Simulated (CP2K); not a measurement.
# CuCl2 (P4/mmm) in CP2K: reference runs

Aim: a first look at CuCl2 with PBE, on the cell as given and on a disturbed one.

Program: CP2K 2026.2. These are calculated values, not measurements. Logs are shortened: lines on timing, memory, paths and dates and some standing lists are left out, and cuts for length are marked.

**1. The crystal as given**

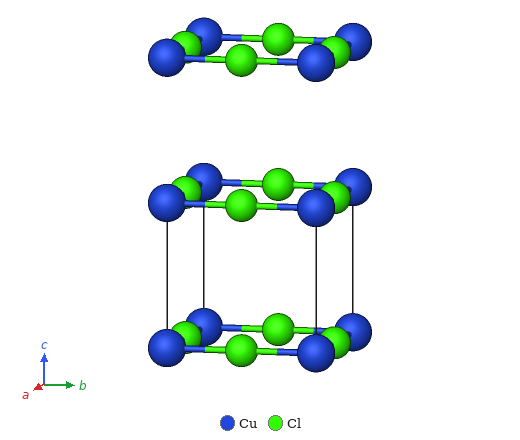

The structure, seen slightly off an axis (copper blue, chlorine green).

Measurements of this composition are mostly on another form, of space group No. 12.

**2. Single point, PBE**

cucl2_scf.inp

```
&GLOBAL
  PROJECT cucl2_scf
  RUN_TYPE ENERGY_FORCE
  PRINT_LEVEL LOW
&END GLOBAL
&FORCE_EVAL
  METHOD QS
  STRESS_TENSOR ANALYTICAL
  &DFT
    BASIS_SET_FILE_NAME BASIS_MOLOPT_UZH
    POTENTIAL_FILE_NAME POTENTIAL_UZH
    &MGRID
      CUTOFF 450
      REL_CUTOFF 60
      NGRIDS 5
    &END MGRID
    &QS
      METHOD GPW
      EPS_DEFAULT 1.0E-10
    &END QS
    &KPOINTS
      SCHEME MONKHORST-PACK 6 6 6
      GAMMA_CENTERED T
      SYMMETRY T
      SYMMETRY_BACKEND SPGLIB
    &END KPOINTS
    &SCF
      SCF_GUESS ATOMIC
      EPS_SCF 1.0E-6
      MAX_SCF 100
      ADDED_MOS 15
      CHOLESKY OFF
      EPS_EIGVAL 1.0E-7
      &DIAGONALIZATION ON
        ALGORITHM STANDARD
      &END DIAGONALIZATION
      &MIXING ON
        METHOD BROYDEN_MIXING
        ALPHA 0.4
        BETA 1.5
        NBUFFER 8
      &END MIXING
      &SMEAR ON
        METHOD FERMI_DIRAC
        ELECTRONIC_TEMPERATURE [K] 580.226
      &END SMEAR
    &END SCF
    &XC
      &XC_FUNCTIONAL
        &GGA_X_PBE
        &END GGA_X_PBE
        &GGA_C_PBE
        &END GGA_C_PBE
      &END XC_FUNCTIONAL
    &END XC
    &PRINT
      &KPOINTS ON
      &END KPOINTS
      &MULLIKEN ON
      &END MULLIKEN
      &MO ON
        ENERGIES T
        OCCUPATION_NUMBERS T
        &EACH
          QS_SCF 0
        &END EACH
        ADD_LAST NUMERIC
      &END MO
      &LOWDIN ON
      &END LOWDIN
      &HIRSHFELD ON
        SHAPE_FUNCTION DENSITY
      &END HIRSHFELD
      &E_DENSITY_CUBE ON
        STRIDE 1
      &END E_DENSITY_CUBE
      &V_HARTREE_CUBE ON
        STRIDE 1
      &END V_HARTREE_CUBE
      &ELF_CUBE ON
        STRIDE 1
      &END ELF_CUBE
    &END PRINT
  &END DFT
  &SUBSYS
    &CELL
      ABC 4.5206480000 4.5206480000 4.3177120000
      ALPHA_BETA_GAMMA 90.0000000000 90.0000000000 90.0000000000
      PERIODIC XYZ
    &END CELL
    &COORD
      SCALED
      Cu  0.0000000000 0.0000000000 0.0000000000
      Cl  0.0000000000 0.5000000000 0.0000000000
      Cl  0.5000000000 0.0000000000 0.0000000000
    &END COORD
    &KIND Cu
      BASIS_SET TZVP-MOLOPT-PBE-GTH-q11
      POTENTIAL GTH-PBE-q11
    &END KIND
    &KIND Cl
      BASIS_SET TZVP-MOLOPT-PBE-GTH-q7
      POTENTIAL GTH-PBE-q7
    &END KIND
    &PRINT
      &ATOMIC_COORDINATES ON
      &END ATOMIC_COORDINATES
      &CELL ON
      &END CELL
    &END PRINT
  &END SUBSYS
  &PRINT
    &FORCES ON
    &END FORCES
    &STRESS_TENSOR ON
    &END STRESS_TENSOR
  &END PRINT
&END FORCE_EVAL
```

Potentials or basis: POTENTIAL_UZH Cu GTH-PBE-q11, Cl GTH-PBE-q7; TZVP-MOLOPT-PBE-GTH basis.

Command:

```sh
$ OMP_NUM_THREADS=1 cp2k.psmp -i cucl2_scf.inp -o cucl2_scf.out
```

cucl2_scf.out:

```text

 CP2K| version string:                                       CP2K version 2026.2
 CP2K| Input file name                                             cucl2_scf.inp

 GLOBAL| Force Environment number                                              1
 GLOBAL| Basis set file name                                    BASIS_MOLOPT_UZH
 GLOBAL| Potential file name                                       POTENTIAL_UZH
 GLOBAL| MM Potential file name                                     MM_POTENTIAL
 GLOBAL| Coordinate file name                                      __STD_INPUT__
 GLOBAL| Method name                                                        CP2K
 GLOBAL| Project name                                                  cucl2_scf
 GLOBAL| Run type                                                   ENERGY_FORCE
 GLOBAL| FFT library                                                       FFTW3
 GLOBAL| Diagonalization library                                       ScaLAPACK
 GLOBAL| Cholesky decomposition library                                ScaLAPACK
 GLOBAL| DGEMM library                                                      BLAS
 GLOBAL| Direct generalized diagonalization requested                          F
 GLOBAL| Matrix multiplication library                                 ScaLAPACK
 GLOBAL| Global print level                                                  LOW
 GLOBAL| Total number of message passing processes                             1
 GLOBAL| Number of threads for this process                                    1
 GLOBAL| CPU model name            Intel(R) Xeon(R) Platinum 8375C CPU @ 2.90GHz

 CELL| Volume [angstrom^3]:                                            88.237878
 CELL| Vector a [angstrom]:       4.521     0.000     0.000   |a| =     4.520648
 CELL| Vector b [angstrom]:       0.000     4.521     0.000   |b| =     4.520648
 CELL| Vector c [angstrom]:       0.000     0.000     4.318   |c| =     4.317712
 CELL| Angle (b,c), alpha [degree]:                                    90.000000
 CELL| Angle (a,c), beta  [degree]:                                    90.000000
 CELL| Angle (a,b), gamma [degree]:                                    90.000000
 CELL| Numerically orthorhombic:                                             YES
 CELL| Periodicity                                                           XYZ

 CELL_REF| Volume [angstrom^3]:                                        88.237878
 CELL_REF| Vector a [angstrom     4.521     0.000     0.000   |a| =     4.520648
 CELL_REF| Vector b [angstrom     0.000     4.521     0.000   |b| =     4.520648
 CELL_REF| Vector c [angstrom     0.000     0.000     4.318   |c| =     4.317712
 CELL_REF| Angle (b,c), alpha [degree]:                                90.000000
 CELL_REF| Angle (a,c), beta  [degree]:                                90.000000
 CELL_REF| Angle (a,b), gamma [degree]:                                90.000000
 CELL_REF| Numerically orthorhombic:                                         YES
 CELL_REF| Periodicity                                                       XYZ

[... 8 lines left out ...]
 TOTAL NUMBERS AND MAXIMUM NUMBERS

  Total number of            - Atomic kinds:                                   2
                             - Atoms:                                          3
                             - Shell sets:                                     3
                             - Shells:                                        24
[... 142 lines left out ...]
  Fermi energy:                                                -0.03499891514467

  Total energy:                                               -77.75647566212525
  Total energy (extrapolated to T->0):                        -77.75595797589894

 MO| EIGENVALUES AND OCCUPATION NUMBERS FOR K POINT 1
 MO|
 MO|  Index      Eigenvalue [a.u.]        Eigenvalue [eV]             Occupation
 MO|      1              -0.556299             -15.137658               2.000000
 MO|      2              -0.545311             -14.838673               2.000000
 MO|      3              -0.241597              -6.574177               2.000000
 MO|      4              -0.193396              -5.262580               2.000000
 MO|      5              -0.167307              -4.552655               2.000000
 MO|      6              -0.133114              -3.622206               2.000000
[... 462 lines left out ...]
 MO|     27               0.663674              18.059478               0.000000
 MO|     28               0.675895              18.392034               0.000000
 MO| Sum:                                                              23.638240
 MO| E(Fermi):           -0.034999 a.u.         -0.952369 eV

 [... the levels of further k-points ...]

 The electron density is written in Cube    file format to the file:

 cucl2_scf-ELECTRON_DENSITY-1_0.cube

 !-----------------------------------------------------------------------------!
                     Mulliken Population Analysis

 #  Atom  Element  Kind  Atomic population                           Net charge
       1     Cu       1         10.554527                              0.445473
       2     Cl       2          7.222736                             -0.222736
       3     Cl       2          7.222736                             -0.222736
 # Total charge                             25.000000                  0.000000

 !-----------------------------------------------------------------------------!

 !-----------------------------------------------------------------------------!
                           Hirshfeld Charges

  #Atom  Element  Kind  Ref Charge     Population                    Net charge
      1       Cu     1      11.000         10.801                         0.199
      2       Cl     2       7.000          7.100                        -0.100
      3       Cl     2       7.000          7.100                        -0.100

  Total Charge                                                            0.000
 !-----------------------------------------------------------------------------!

 LOWDIN POPULATION ANALYSIS

 #  Atom  Element  Kind  Atomic population                           Net charge
       1     Cu       1         12.627004                             -1.627004
       2     Cl       2          6.201796                              0.798204
       3     Cl       2          6.171200                              0.828800
 # Total charge                             25.000000                  0.000000

               ----- ELF is computed on the real space grid -----

 ELF is written in Cube    file format to the file:

 cucl2_scf-ELF_S1-1_0.cube

 ENERGY| Total FORCE_EVAL ( QS ) energy [hartree]            -77.756479276293163

 FORCES| Atomic forces [hartree/bohr]
 FORCES|   Atom     x               y               z               |f|
 FORCES|      1  2.34657510E-09  2.34618810E-09  2.22312182E-09   3.99415622E-09
 FORCES|      2  3.71596069E-12 -4.40916827E-11  1.83471130E-12   4.42860137E-11
 FORCES|      3 -4.47372987E-11  3.45764504E-12  2.04623571E-12   4.49173494E-11
 FORCES| Sum     2.30555376E-09  2.30555406E-09  2.22700276E-09
 FORCES| Total atomic force                                       3.94850592E-09

 STRESS| Analytical stress tensor [bar]
 STRESS|                        x                   y                   z
 STRESS|      x        9.50693091613E+03   6.23075514326E-04   5.19202603240E-04
 STRESS|      y        6.23075514326E-04   9.50693118601E+03   5.19398743466E-04
 STRESS|      z        5.19202603240E-04   5.19398743466E-04   2.16555341358E+03
 STRESS| 1/3 Trace                                             7.05980517191E+03
 STRESS| Determinant                                           1.95726481272E+11

 STRESS| Eigenvectors and eigenvalues of the analytical stress tensor [bar]
 STRESS|                        1                   2                   3
 STRESS| Eigenvalues   2.16555341358E+03   9.50693041355E+03   9.50693168859E+03
 STRESS|      x          -0.000000070723      0.778351965801      0.627828175008
 STRESS|      y          -0.000000070749     -0.627828175008      0.778351965801
 STRESS|      z           1.000000000000      0.000000010629      0.000000099470
```

Run time: 39 s. Hardware: 1 thread of Intel Xeon Platinum 8375C at 2.90GHz (Ice Lake), shared host; peak memory 0.4 GiB.

Results:

```
Free energy            : -2115.8614 eV
Pressure               : 0.7 GPa
Band gap on the k mesh : none (metal or under the smearing width)
Mulliken charges       : Cu +0.45; Cl -0.22 e
Hirshfeld charges      : Cu +0.20; Cl -0.10 e
```

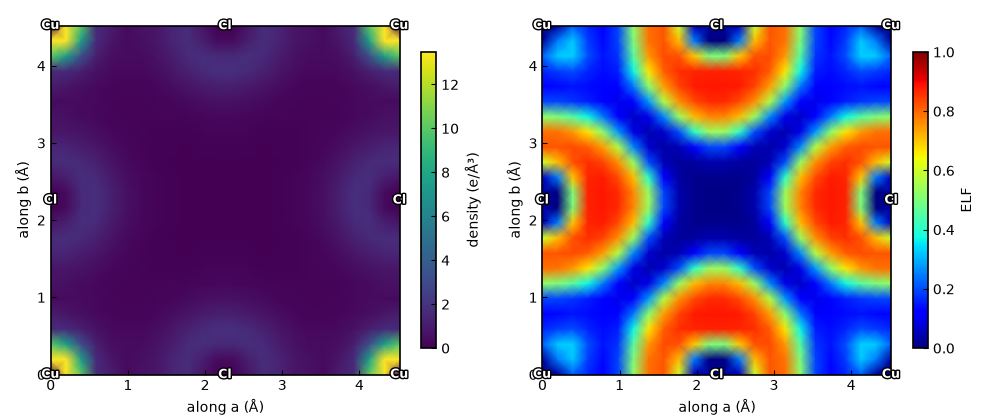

Density (left) and ELF (right) in the ab plane at z = 0.000 (fractional), which holds Cu and Cl. Only atoms in the plane are labelled; the density scale stops at 13.48 e/Å³.

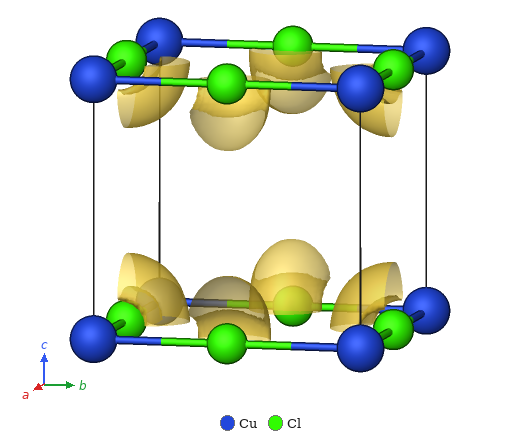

Surface of ELF = 0.84, just under the lower of the main maxima, in one cell; it is cut at the cell's faces.

ELF peaks at 0.90 beside Cl, off the lines to its neighbours, 0.7 Å from Cl.

Caveat: Mulliken charges move with the basis; this functional lacks dispersion, which binds the layers, so the pressure and a relaxed spacing across them are unreliable; the basis of atomic orbitals isn't converged, which shifts pressures, moduli and gaps; an odd number of electrons without spin polarisation forces a metal; a magnetic or distorted state may lie lower; the run has no spin polarisation, though such a crystal can be magnetic; semilocal functionals often make such compounds metallic where correlation or magnetic order opens a gap, which also shifts bond lengths. With open d or f shells a metallic result of PBE can be an artefact of self-interaction; +U or a hybrid may open a gap.

**3. Single point, PBE (atoms moved at random, drawn with an rms of 0.05 Å)**

Edit cucl2_scf.inp of step 2 so:

```diff
@@ -44,3 +44,3 @@
         METHOD FERMI_DIRAC
-        ELECTRONIC_TEMPERATURE [K] 580.226
+        ELECTRONIC_TEMPERATURE 580.23
       &END SMEAR
@@ -48,7 +48,3 @@
     &XC
-      &XC_FUNCTIONAL
-        &GGA_X_PBE
-        &END GGA_X_PBE
-        &GGA_C_PBE
-        &END GGA_C_PBE
+      &XC_FUNCTIONAL PBE
       &END XC_FUNCTIONAL
@@ -73,11 +69,2 @@
       &END HIRSHFELD
-      &E_DENSITY_CUBE ON
-        STRIDE 1
-      &END E_DENSITY_CUBE
-      &V_HARTREE_CUBE ON
-        STRIDE 1
-      &END V_HARTREE_CUBE
-      &ELF_CUBE ON
-        STRIDE 1
-      &END ELF_CUBE
     &END PRINT
@@ -91,6 +78,5 @@
     &COORD
-      SCALED
-      Cu  0.0000000000 0.0000000000 0.0000000000
-      Cl  0.0000000000 0.5000000000 0.0000000000
-      Cl  0.5000000000 0.0000000000 0.0000000000
+      Cu  -0.0399173218 0.0010578316 0.0456900284
+      Cl  0.0392482659 2.2605681150 0.0000993074
+      Cl  2.2938129604 0.0344021313 0.0035232530
     &END COORD
```

Potentials or basis: POTENTIAL_UZH Cu GTH-PBE-q11, Cl GTH-PBE-q7; TZVP-MOLOPT-PBE-GTH basis.

Command:

```sh
$ OMP_NUM_THREADS=1 cp2k.psmp -i cucl2_scf.inp -o cucl2_scf.out
```

Run time: 46 s. Hardware: 1 thread of Intel Xeon Platinum 8375C at 2.90GHz (Ice Lake), shared host; peak memory 0.43 GiB.

It converged, with:

```
Free energy            : -2115.8445 eV
Pressure               : 0.9 GPa
Largest force          : 0.658 eV/Å
Band gap on the k mesh : none (metal or under the smearing width)
Mulliken charges       : Cu +0.45; Cl -0.23, -0.22 e
Hirshfeld charges      : Cu +0.20; Cl -0.10 e
```

Forces in eV/Å, atoms in the order of the input:
```
Cu   0.584 -0.044 -0.008
Cl   0.082  0.063 -0.023
Cl  -0.658 -0.017 -0.021
```

Stress tensor (GPa, compression positive):
```
 1.56 -0.03  0.04
-0.03  0.84  0.00
 0.04  0.00  0.24
```

Levels at points of the mesh, in eV from the Fermi level:
```csv
k point,band 8,band 9,band 10,band 11,band 12,band 13,band 14,band 15,band 16,band 17
"(0.00, 0.00, 0.00)",-1.79,-1.78,-1.55,-0.84,-0.72,-0.70,2.53,7.32,9.75,10.34
"(0.00, 0.00, 0.50)",-1.83,-1.81,-1.44,-1.15,-0.69,-0.68,3.30,6.76,9.25,10.38
"(0.00, 0.50, 0.00)",-1.71,-1.59,-1.40,-0.79,-0.64,-0.39,5.87,7.84,8.23,9.16
"(0.00, 0.50, 0.50)",-1.74,-1.64,-1.49,-0.62,-0.61,-0.60,5.58,7.10,8.93,10.33
"(0.50, 0.00, 0.00)",-1.77,-1.59,-1.44,-0.77,-0.63,-0.38,5.85,7.84,8.23,9.14
"(0.50, 0.00, 0.50)",-1.80,-1.70,-1.45,-0.60,-0.60,-0.59,5.57,7.06,8.93,10.39
"(0.50, 0.50, 0.00)",-1.35,-1.16,-0.37,-0.36,0.15,1.80,6.60,7.69,7.85,7.90
"(0.50, 0.50, 0.50)",-1.16,-1.13,-0.58,-0.57,0.17,1.81,4.18,8.60,8.63,9.81
```

Caveat: Mulliken charges move with the basis; the basis of atomic orbitals isn't converged, which shifts pressures, moduli and gaps; an odd number of electrons without spin polarisation forces a metal; a magnetic or distorted state may lie lower; the run has no spin polarisation, though such a crystal can be magnetic; semilocal functionals often make such compounds metallic where correlation or magnetic order opens a gap, which also shifts bond lengths.
